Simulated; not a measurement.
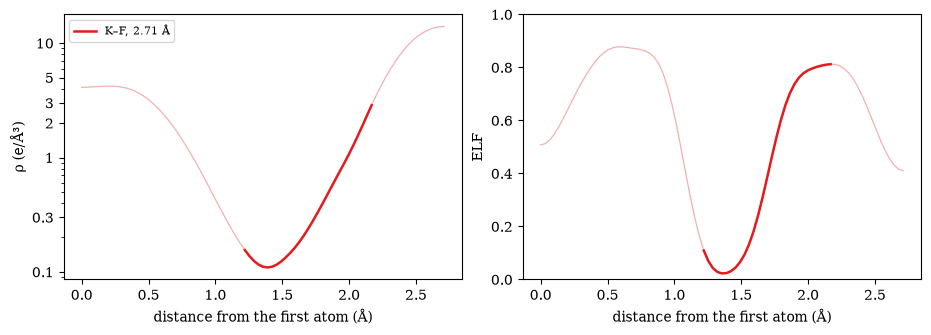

*KF. Valence electron density and ELF along straight lines between neighbouring atoms. Thin, pale parts lie inside the atomic spheres.*

Space group Fm-3m; a cell that goes back to a database of computed crystals (as listed there, or changed since), not necessarily the ambient phase.

Level of theory: DFT PBE, scalar-relativistic, plane waves, PAW.

Core electrons are frozen (PAW), and the valence fields are smoothed inside the atomic spheres.

What kind of bonding do the profiles show?

K–F (2.71 Å): ρ at the midpoint is about 0.11 e/Å³; the ELF is about 0 at the midpoint (a largely ionic contact).

The PBE cell relaxation behind this (8 atoms in its input) took 16 s on one thread of AMD EPYC 7R43 (Zen 3), with a peak memory of 0.48 GiB. The host was shared, and the program was a development build.
